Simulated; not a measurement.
# Fermi surface of LaMg (space group Pm-3m, No. 221)

```yaml
crystal:
  lattice:
    - [3.96500, 0.00000, 0.00000]
    - [0.00000, 3.96500, 0.00000]
    - [0.00000, 0.00000, 3.96500]
  atoms:
    - { symbol: La, position: [0.50000, 0.50000, 0.50000] }
    - { symbol: Mg, position: [0.00000, 0.00000, 0.00000] }
```

All numbers here come from an electronic-structure code, DFT PBE, spin-orbit coupling, plane waves, PAW; levels and slopes on a dense k mesh at the converged density. Non-magnetic. With an inversion centre and no moment every band is doubly degenerate; a pair is shown and named once. The levels come from a k mesh of 28×28×28 points. The geometry was not relaxed.

### 1. The sheets

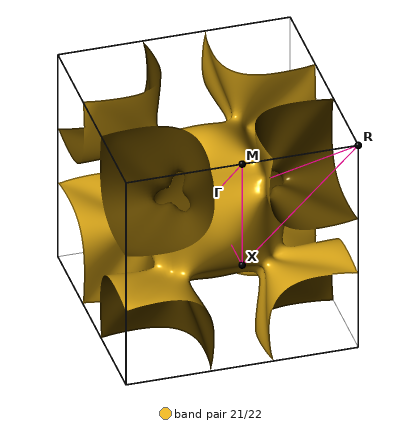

The figure shows the computed Fermi surface of this crystal. One band crosses. The brighter face of a sheet looks towards empty states.

Question: Summarise the topology of this Fermi surface.

Answer: One doubly degenerate band crosses the Fermi level; this is a three-dimensional metal. One further band (pair 19/20) crosses it only in tiny pockets, up to 40 meV deep, and is left out of the picture of the sheets.

Band pair 21/22: an open network that joins neighbouring zones in all directions (the band is filled at Γ and R and empty at M and X). The shape of the surface of band pair 21/22 changes its kind within 0.05 eV of this level, so small parts may appear, vanish, join or separate.

Question: What does the calculation give for N(E_F) and the Drude plasma frequency?

Answer: The density of states at the Fermi level is 2.4 states/eV per primitive cell. The intraband plasma frequency is 3.5 eV in all directions.

### 2. Weight on the atoms

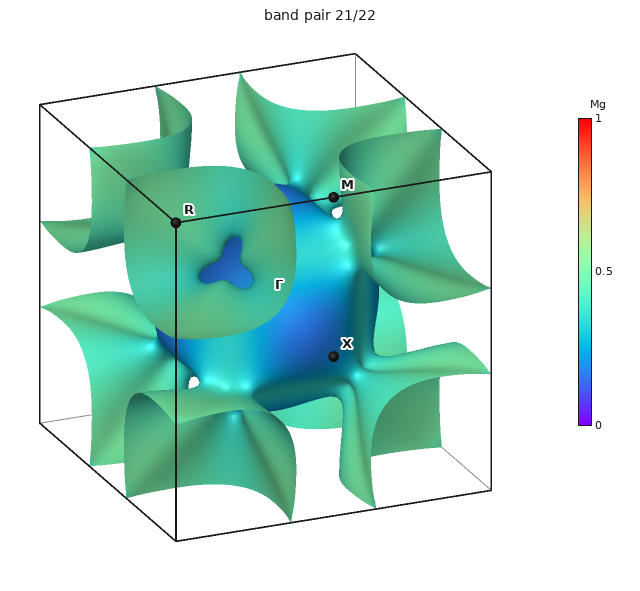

Fermi surface of this crystal, coloured by the weight of the states on Mg (Voronoi cells).

Question: How much Mg character do the sheets have, and what else?

Answer: Band pair 21/22: La (64 %) and Mg (36 %).

### 3. Speeds

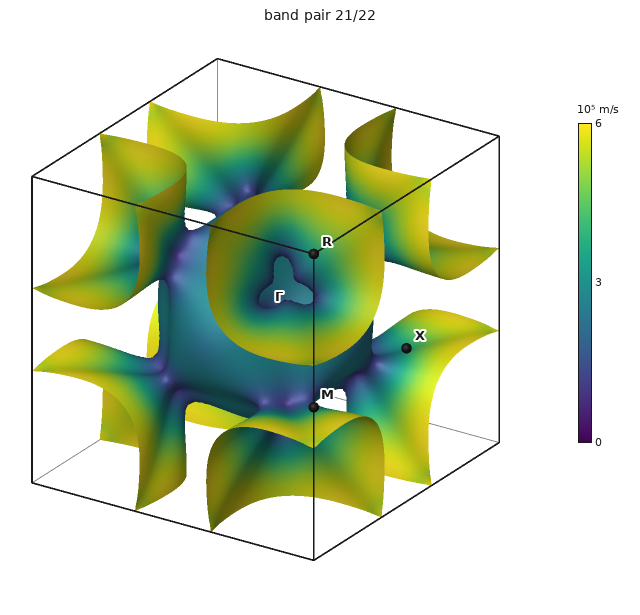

Fermi surface of this crystal, coloured by the Fermi speed.

Question: Give the range and mean of the Fermi speed for each band.

Answer: Band pair 21/22: 1.5 to 6.0 × 10⁵ m/s over most of the sheet, 3.1 × 10⁵ m/s on average over states.

### 4. Cuts and bands

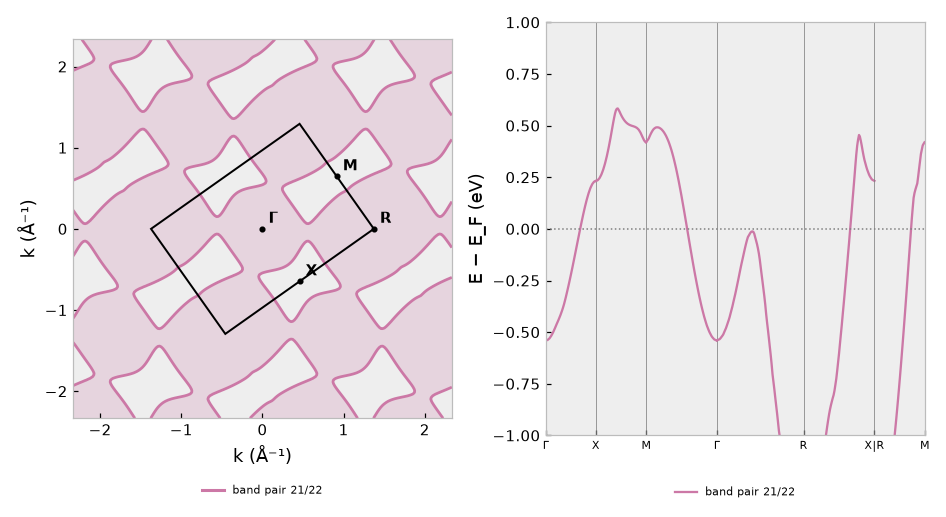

This crystal: cut through the Fermi surface in the plane through Γ, R and M, filled states shaded, and the bands that cross the Fermi level.

Question: For each band, read its level at the labelled points (eV from the Fermi level).

Answer:
```csv
band,Γ,R,M,X
band pair 21/22,−0.54,below,+0.42,+0.23
```

Negative values are filled states; "above" and "below" lie outside the plotted window.

A band edge lies within 0.03 eV of the Fermi level, so pockets and density of states there aren't settled. Necks and pockets thinner than about two mesh steps aren't resolved, so separate pockets may in truth be joined.

Cost: 5 min on 1 thread of Arm Neoverse V2 (shared host), peak memory 1.3 GiB.
